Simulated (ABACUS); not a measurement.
# Electronic-structure run of Rh (part 1 of 2)

Rh (1 atom in the cell), computed with Kohn-Sham DFT of a periodic cell, SOGGA, PseudoDojo NC SR 0.4.1 PBE standard, no spin polarisation (ABACUS 3.10.1).

The structure derives from an entry of the Crystallography Open Database.

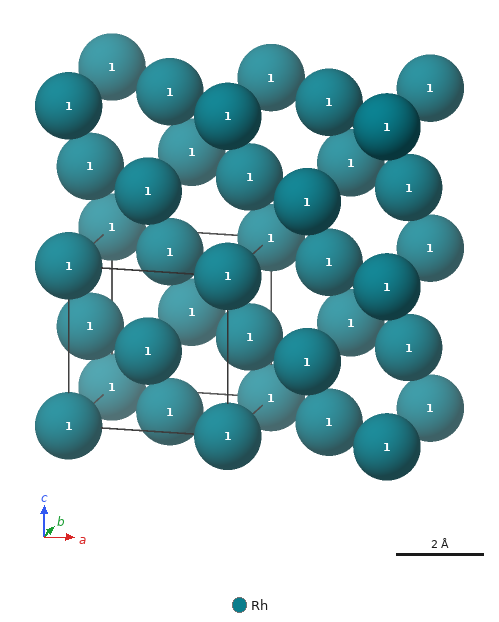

*The structure as given in the input (spheres-only view of the cell 4 times as large as that of the calculation, set on its symmetry axes, repeated 2 × 1 × 2, seen slightly off an axis; atoms are numbered from 1 in the order of the input).*

Summary

- outcome: converged
- space group (tolerance 0.01 Å): Fm-3m (225)
- electrons treated: 17
- free energy: −3185.0016 eV
- Fermi energy of the self-consistent step: 22.769 eV
- gap on the k-point mesh: none (metallic)
- pressure: −6.05 GPa
- largest force (length of the vector): under 0.001 eV/Å
- hardware: 4 threads of Intel Xeon @ 2.90GHz (Ice Lake), 16 GiB of memory available, shared host

Notes

The cell is under a tension of 6.0 GPa at this level, so it is not at its volume of zero pressure.

The input
```python
"""ABACUS run from a structure file: ASE reads it, the script writes STRU, KPT and INPUT."""
import re
import subprocess
import spglib
from ase import Atoms
from ase.io import read
from ase.units import Bohr

atoms = read("Rh.cif")
cell, frac, numbers = spglib.standardize_cell((atoms.cell[:], atoms.get_scaled_positions(), atoms.numbers), to_primitive=True, symprec=1e-4)
atoms = Atoms(numbers=numbers, cell=cell, scaled_positions=frac, pbc=True)  # the primitive cell
atoms = atoms[(-atoms.numbers).argsort(kind="stable")]  # ABACUS lists atoms element by element
pseudo = {'Rh': 'Rh.upf'}
orbital = {}
magmoms = None
kmesh = [10, 10, 10]
params = {
    'suffix': 'Rh',
    'calculation': 'scf',
    'basis_type': 'pw',
    'pseudo_dir': './',
    'symmetry': 1,
    'dft_functional': 'GGA_X_SOGGA+GGA_C_PBE',
    'ecutwfc': 89,
    'pseudo_rcut': 10,
    'nspin': 1,
    'nbands': 19,
    'ks_solver': 'dav',
    'smearing_method': 'fd',
    'smearing_sigma': 0.00367493,
    'scf_thr': 1e-08,
    'scf_nmax': 100,
    'mixing_type': 'broyden',
    'mixing_beta': 0.7,
    'cal_force': 1,
    'cal_stress': 1,
    'out_chg': 1,
    'out_pot': 2,
    'out_elf': 1,
}

symbols = atoms.get_chemical_symbols()
elements = list(dict.fromkeys(symbols))
lines = ["ATOMIC_SPECIES"] + [f"{e} {atoms.get_masses()[symbols.index(e)]:.4f} {pseudo[e]}" for e in elements]
if orbital:
    lines += ["", "NUMERICAL_ORBITAL"] + [orbital[e] for e in elements]
lines += ["", "LATTICE_CONSTANT", f"{1 / Bohr:.10f}", "", "LATTICE_VECTORS"]
lines += [" ".join(f"{x:.10f}" for x in v) for v in atoms.cell]
lines += ["", "ATOMIC_POSITIONS", "Direct"]
for e in elements:
    lines += ["", e, "0.0", str(symbols.count(e))]
    for i, p in enumerate(atoms.get_scaled_positions(wrap=False)):
        if symbols[i] == e:
            mag = "" if magmoms is None else " mag " + " ".join(str(x) for x in (magmoms[i] if isinstance(magmoms[i], list) else [magmoms[i]]))
            lines.append(" ".join(f"{x:.10f}" for x in p) + " 1 1 1" + mag)
open("STRU", "w").write("\n".join(lines) + "\n")
open("KPT", "w").write("K_POINTS\n0\nGamma\n%d %d %d 0 0 0\n" % tuple(kmesh))
open("INPUT", "w").write("INPUT_PARAMETERS\n" + "".join(f"{k:<20s}{v}\n" for k, v in params.items()))

done = subprocess.run(['mpirun', '-np', '4', 'abacus'])
if done.returncode:
    raise SystemExit(done.returncode)
log = open("OUT.Rh/running_scf.log").read()
print("final energy (eV):", re.findall(r"FINAL_ETOT_IS (\S+)", log))
```

File Rh.cif
```
data_Rh
_cell_length_a 3.79570000
_cell_length_b 3.79570000
_cell_length_c 3.79570000
_cell_angle_alpha 90.00000000
_cell_angle_beta 90.00000000
_cell_angle_gamma 90.00000000
_space_group_name_H-M_alt 'Fm-3m'
_space_group_name_Hall '-F 4 2 3'
_space_group_IT_number 225
loop_
_space_group_symop_operation_xyz
'x,y,z'
'-x,-y,-z'
'-y,x,z'
'y,-x,-z'
'-x,-y,z'
'x,y,-z'
'y,-x,z'
'-y,x,-z'
'x,-y,-z'
'-x,y,z'
'-y,-x,-z'
'y,x,z'
'-x,y,-z'
'x,-y,z'
'y,x,-z'
'-y,-x,z'
'z,x,y'
'-z,-x,-y'
'z,-y,x'
'-z,y,-x'
'z,-x,-y'
'-z,x,y'
'z,y,-x'
'-z,-y,x'
'-z,x,-y'
'z,-x,y'
'-z,-y,-x'
'z,y,x'
'-z,-x,y'
'z,x,-y'
'-z,y,x'
'z,-y,-x'
'y,z,x'
'-y,-z,-x'
'x,z,-y'
'-x,-z,y'
'-y,z,-x'
'y,-z,x'
'-x,z,y'
'x,-z,-y'
'-y,-z,x'
'y,z,-x'
'-x,-z,-y'
'x,z,y'
'y,-z,-x'
'-y,z,x'
'x,-z,y'
'-x,z,-y'
'x,y+1/2,z+1/2'
'-x,-y+1/2,-z+1/2'
'-y,x+1/2,z+1/2'
'y,-x+1/2,-z+1/2'
'-x,-y+1/2,z+1/2'
'x,y+1/2,-z+1/2'
'y,-x+1/2,z+1/2'
'-y,x+1/2,-z+1/2'
'x,-y+1/2,-z+1/2'
'-x,y+1/2,z+1/2'
'-y,-x+1/2,-z+1/2'
'y,x+1/2,z+1/2'
'-x,y+1/2,-z+1/2'
'x,-y+1/2,z+1/2'
'y,x+1/2,-z+1/2'
'-y,-x+1/2,z+1/2'
'z,x+1/2,y+1/2'
'-z,-x+1/2,-y+1/2'
'z,-y+1/2,x+1/2'
'-z,y+1/2,-x+1/2'
'z,-x+1/2,-y+1/2'
'-z,x+1/2,y+1/2'
'z,y+1/2,-x+1/2'
'-z,-y+1/2,x+1/2'
'-z,x+1/2,-y+1/2'
'z,-x+1/2,y+1/2'
'-z,-y+1/2,-x+1/2'
'z,y+1/2,x+1/2'
'-z,-x+1/2,y+1/2'
'z,x+1/2,-y+1/2'
'-z,y+1/2,x+1/2'
'z,-y+1/2,-x+1/2'
'y,z+1/2,x+1/2'
'-y,-z+1/2,-x+1/2'
'x,z+1/2,-y+1/2'
'-x,-z+1/2,y+1/2'
'-y,z+1/2,-x+1/2'
'y,-z+1/2,x+1/2'
'-x,z+1/2,y+1/2'
'x,-z+1/2,-y+1/2'
'-y,-z+1/2,x+1/2'
'y,z+1/2,-x+1/2'
'-x,-z+1/2,-y+1/2'
'x,z+1/2,y+1/2'
'y,-z+1/2,-x+1/2'
'-y,z+1/2,x+1/2'
'x,-z+1/2,y+1/2'
'-x,z+1/2,-y+1/2'
'x+1/2,y,z+1/2'
'-x+1/2,-y,-z+1/2'
'-y+1/2,x,z+1/2'
'y+1/2,-x,-z+1/2'
'-x+1/2,-y,z+1/2'
'x+1/2,y,-z+1/2'
'y+1/2,-x,z+1/2'
'-y+1/2,x,-z+1/2'
'x+1/2,-y,-z+1/2'
'-x+1/2,y,z+1/2'
'-y+1/2,-x,-z+1/2'
'y+1/2,x,z+1/2'
'-x+1/2,y,-z+1/2'
'x+1/2,-y,z+1/2'
'y+1/2,x,-z+1/2'
'-y+1/2,-x,z+1/2'
'z+1/2,x,y+1/2'
'-z+1/2,-x,-y+1/2'
'z+1/2,-y,x+1/2'
'-z+1/2,y,-x+1/2'
'z+1/2,-x,-y+1/2'
'-z+1/2,x,y+1/2'
'z+1/2,y,-x+1/2'
'-z+1/2,-y,x+1/2'
'-z+1/2,x,-y+1/2'
'z+1/2,-x,y+1/2'
'-z+1/2,-y,-x+1/2'
'z+1/2,y,x+1/2'
'-z+1/2,-x,y+1/2'
'z+1/2,x,-y+1/2'
'-z+1/2,y,x+1/2'
'z+1/2,-y,-x+1/2'
'y+1/2,z,x+1/2'
'-y+1/2,-z,-x+1/2'
'x+1/2,z,-y+1/2'
'-x+1/2,-z,y+1/2'
'-y+1/2,z,-x+1/2'
'y+1/2,-z,x+1/2'
'-x+1/2,z,y+1/2'
'x+1/2,-z,-y+1/2'
'-y+1/2,-z,x+1/2'
'y+1/2,z,-x+1/2'
'-x+1/2,-z,-y+1/2'
'x+1/2,z,y+1/2'
'y+1/2,-z,-x+1/2'
'-y+1/2,z,x+1/2'
'x+1/2,-z,y+1/2'
'-x+1/2,z,-y+1/2'
'x+1/2,y+1/2,z'
'-x+1/2,-y+1/2,-z'
'-y+1/2,x+1/2,z'
'y+1/2,-x+1/2,-z'
'-x+1/2,-y+1/2,z'
'x+1/2,y+1/2,-z'
'y+1/2,-x+1/2,z'
'-y+1/2,x+1/2,-z'
'x+1/2,-y+1/2,-z'
'-x+1/2,y+1/2,z'
'-y+1/2,-x+1/2,-z'
'y+1/2,x+1/2,z'
'-x+1/2,y+1/2,-z'
'x+1/2,-y+1/2,z'
'y+1/2,x+1/2,-z'
'-y+1/2,-x+1/2,z'
'z+1/2,x+1/2,y'
'-z+1/2,-x+1/2,-y'
'z+1/2,-y+1/2,x'
'-z+1/2,y+1/2,-x'
'z+1/2,-x+1/2,-y'
'-z+1/2,x+1/2,y'
'z+1/2,y+1/2,-x'
'-z+1/2,-y+1/2,x'
'-z+1/2,x+1/2,-y'
'z+1/2,-x+1/2,y'
'-z+1/2,-y+1/2,-x'
'z+1/2,y+1/2,x'
'-z+1/2,-x+1/2,y'
'z+1/2,x+1/2,-y'
'-z+1/2,y+1/2,x'
'z+1/2,-y+1/2,-x'
'y+1/2,z+1/2,x'
'-y+1/2,-z+1/2,-x'
'x+1/2,z+1/2,-y'
'-x+1/2,-z+1/2,y'
'-y+1/2,z+1/2,-x'
'y+1/2,-z+1/2,x'
'-x+1/2,z+1/2,y'
'x+1/2,-z+1/2,-y'
'-y+1/2,-z+1/2,x'
'y+1/2,z+1/2,-x'
'-x+1/2,-z+1/2,-y'
'x+1/2,z+1/2,y'
'y+1/2,-z+1/2,-x'
'-y+1/2,z+1/2,x'
'x+1/2,-z+1/2,y'
'-x+1/2,z+1/2,-y'
loop_
_atom_site_label
_atom_site_type_symbol
_atom_site_symmetry_multiplicity
_atom_site_Wyckoff_symbol
_atom_site_fract_x
_atom_site_fract_y
_atom_site_fract_z
_atom_site_occupancy
Rh1 Rh 4 a 0.0000000000 0.0000000000 0.0000000000 1
```

File INPUT
```
INPUT_PARAMETERS
suffix              Rh
calculation         scf
basis_type          pw
pseudo_dir          ./
symmetry            1
dft_functional      GGA_X_SOGGA+GGA_C_PBE
ecutwfc             89
pseudo_rcut         10
nspin               1
nbands              19
ks_solver           dav
smearing_method     fd
smearing_sigma      0.00367493
scf_thr             1e-08
scf_nmax            100
mixing_type         broyden
mixing_beta         0.7
cal_force           1
cal_stress          1
out_chg             1
out_pot             2
out_elf             1
```

File STRU
```
ATOMIC_SPECIES
Rh 102.9055 Rh.upf

LATTICE_CONSTANT
1.8897261258

LATTICE_VECTORS
0.0000000000 1.8978500000 1.8978500000
1.8978500000 0.0000000000 1.8978500000
1.8978500000 1.8978500000 0.0000000000

ATOMIC_POSITIONS
Direct

Rh
0.0
1
0.0000000000 0.0000000000 -0.0000000000 1 1 1
```

File KPT
```
K_POINTS
0
Gamma
10 10 10 0 0 0
```

Command:
```bash
OMP_NUM_THREADS=1 python run_abacus.py > log
```

What the program printed
```
ABACUS v3.10.1

               Atomic-orbital Based Ab-initio Computation at UStc

 ------------------------------------------------------------------------------------

 READING GENERAL INFORMATION
                           global_out_dir = OUT.Rh/
                           global_in_card = INPUT
                               pseudo_dir = ./
                              orbital_dir =
                                    DSIZE = 4
                                    GSIZE = 1

 READING UNITCELL INFORMATION
                                    ntype = 1
                  lattice constant (Bohr) = 1.88973
              lattice constant (Angstrom) = 1

 READING ATOM TYPE 1
                               atom label = Rh
                      L=0, number of zeta = 1
                      L=1, number of zeta = 1
                      L=2, number of zeta = 1
             number of atom for this type = 1

                        TOTAL ATOM NUMBER = 1
DIRECT COORDINATES
    atom                   x                   y                   z     mag                  vx                  vy                  vz
taud_Rh1            0.0000000000        0.0000000000        0.0000000000  0.0000        0.0000000000        0.0000000000        0.0000000000

                          Volume (Bohr^3) = 92.2597
                             Volume (A^3) = 13.6715

 Lattice vectors: (Cartesian coordinate: in unit of a_0)
                   +0            +1.89785            +1.89785
             +1.89785                  +0            +1.89785
             +1.89785            +1.89785                  +0
 Reciprocal vectors: (Cartesian coordinate: in unit of 2 pi/a_0)
            -0.263456           +0.263456           +0.263456
            +0.263456           -0.263456           +0.263456
            +0.263456           +0.263456           -0.263456
 The esolver type has been set to : ksdft_pw

                PAO radial cut off (Bohr) = 10

 Read in pseudopotential file is Rh.upf
                     pseudopotential type = NC
          exchange-correlation functional = PBE
                 nonlocal core correction = 1
                        valence electrons = 17
                                     lmax = 2
                           number of zeta = 4
                     number of projectors = 6
                           L of projector = 0
                           L of projector = 0
                           L of projector = 1
                           L of projector = 1
                           L of projector = 2
                           L of projector = 2
 XC functional updated to : GGA_X_SOGGA+GGA_C_PBE
          exchange-correlation functional = GGA_X_SOGGA+GGA_C_PBE
     initial pseudo atomic orbital number = 10

 SETUP THE ELECTRONS NUMBER
            electron number of element Rh = 17
      total electron number of element Rh = 17
            AUTOSET number of electrons:  = 17
                           occupied bands = 9
                                   NBANDS = 19
                                   NLOCAL = 9

%%%%%%%%%%%%%%%%%%%%%%%%%%%%%%%%%%%%%%%%%%%%%%%%%%%%%%%%%%%%%%%%%%%%%%%%%%%%%%%%%%%%%%%%%%%%%%%%%%%%%%%%%%
 Warning: the number of valence electrons in pseudopotential > 9 for Rh: [Kr] 4d8 5s1
 Pseudopotentials with additional electrons can yield (more) accurate outcomes, but may be less efficient.
 If you're confident that your chosen pseudopotential is appropriate, you can safely ignore this warning.
%%%%%%%%%%%%%%%%%%%%%%%%%%%%%%%%%%%%%%%%%%%%%%%%%%%%%%%%%%%%%%%%%%%%%%%%%%%%%%%%%%%%%%%%%%%%%%%%%%%%%%%%%%

 SETUP THE PLANE WAVE BASIS
 energy cutoff for charge/potential (unit:Ry) = 356
            fft grid for charge/potential = [ 32, 32, 32 ]
                        fft grid division = [ 1, 1, 1 ]
        big fft grid for charge/potential = [ 32, 32, 32 ]
                                     nbxx = 8192
                                     nrxx = 8192

 SETUP PLANE WAVES FOR CHARGE/POTENTIAL
                    number of plane waves = 10417
                         number of sticks = 637

 PARALLEL PW FOR CHARGE/POTENTIAL
     PROC   COLUMNS(POT)             PW
        1            159           2604
        2            159           2604
        3            159           2604
        4            160           2605
 --------------- sum -------------------
        4            637          10417
                            number of |g| = 153
                                  max |g| = 31.9282
                                  min |g| = 0.555273

----------- Double Check Mixing Parameters Begin ------------
mixing_type: broyden
mixing_beta: 0.7
mixing_gg0: 1
mixing_gg0_min: 0.1
mixing_ndim: 8
----------- Double Check Mixing Parameters End ------------

 LATTICE VECTORS: (CARTESIAN COORDINATE: IN UNIT OF A0)
                   +0            +1.89785            +1.89785
             +1.89785                  +0            +1.89785
             +1.89785            +1.89785                  +0
                       right hand lattice = 1
                                   NORM_A = 2.68397
                                   NORM_B = 2.68397
                                   NORM_C = 2.68397
                           ALPHA (DEGREE) = 60
                           BETA  (DEGREE) = 60
                           GAMMA (DEGREE) = 60

 The lattice vectors have been changed (STRU_SIMPLE.cif)

(for optimal symmetric configuration:)
                             BRAVAIS TYPE = 3
                     BRAVAIS LATTICE NAME = 03. Cubic F (face-centered)
                                    ibrav = 3
                                    IBRAV = 3
                                  BRAVAIS = FACE CENTERED CUBIC
                       LATTICE CONSTANT A = 3.7957
Original cell was already a primitive cell.
                        ROTATION MATRICES = 48
              PURE POINT GROUP OPERATIONS = 48
                   SPACE GROUP OPERATIONS = 48
                              POINT GROUP = O_h
               POINT GROUP IN SPACE GROUP = O_h
```
